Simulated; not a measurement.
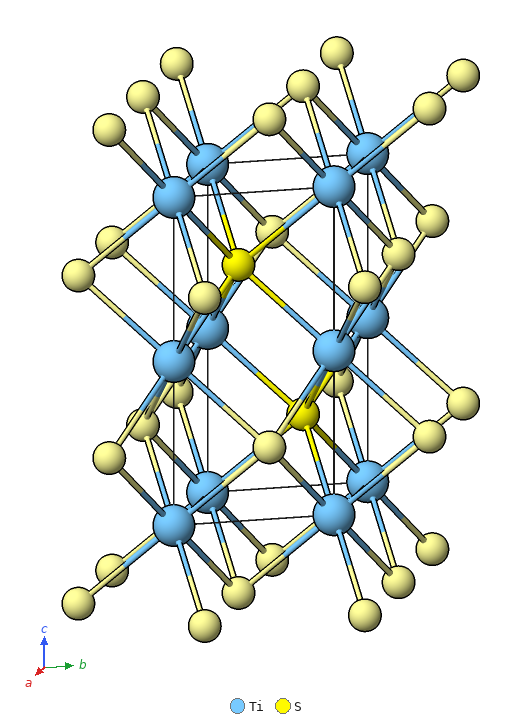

View slightly off an axis, drawn as a ball-and-stick model. The frame is the conventional unit cell; atoms at its boundary are shown with their periodic copies. Outside the box, the atoms bonded to those within are drawn, in fainter colours. Cell: a = 3.26 Å, b = 3.26 Å, c = 6.46 Å, α = 90.00°, β = 90.00°, γ = 120.00°.

It derives from a structure listed in the Materials Project. Earlier steps of the study may have refined or changed the cell and positions. The program was used for an electronic-structure calculation on it.

Question: Notes on the structure:

Answer: Composition: TiS. The lattice is primitive hexagonal and the space group P6_3/mmc (No. 194). This arrangement goes by the name nickel arsenide (NiAs) type. The cell comprises 2 formula units: 2 Ti, 2 S. Ti is coordinated by six S in a distorted octahedral arrangement at about 2.5 Å. Each S atom is coordinated by six Ti in a trigonal prismatic arrangement at about 2.5 Å. Some metal-metal contacts may not be counted. The bonds build a three-dimensional framework.

Calculation details: DFT PBE, scalar-relativistic, plane waves, PAW; plane waves up to 420 eV, k-point mesh 18×18×8, Gaussian smearing of 0.1 eV, no spin polarisation.

Question: How large a gap does the method give, if there is one?

Answer: No gap: in this calculation bands cross the Fermi level.

Question: What are the atomic charges by Bader's partition?

Answer: Ti +1.38 e; S -1.38 e.

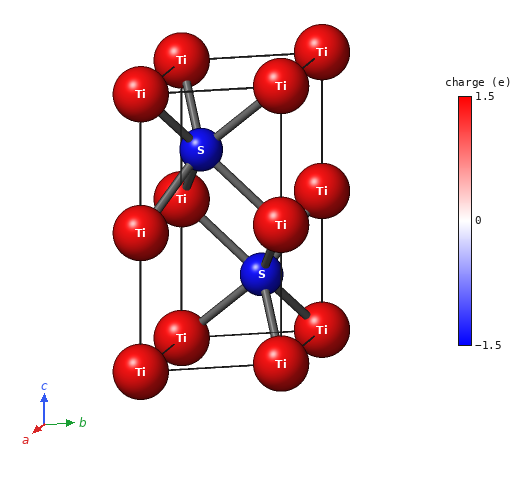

The atoms coloured by those charges. The run's cell of 4 atoms is drawn.

Question: Is the structure relaxed at this level of theory?

Answer: Yes. All forces vanish to within 0.01 eV/Å. The pressure is 0.0 GPa, close to zero.

Run time: the PBE single point behind this (4 atoms in its input) took 95 s (wall time) on one thread of Intel Xeon at 2.7 GHz, with a peak memory of 0.6 GiB. The command was `dft run input.yaml --threads 1 --pin off --max-ram 2560MiB --backend cpu --events-out ev --progress --plain --runs-dir out`. The host was shared, and the program was a development build.
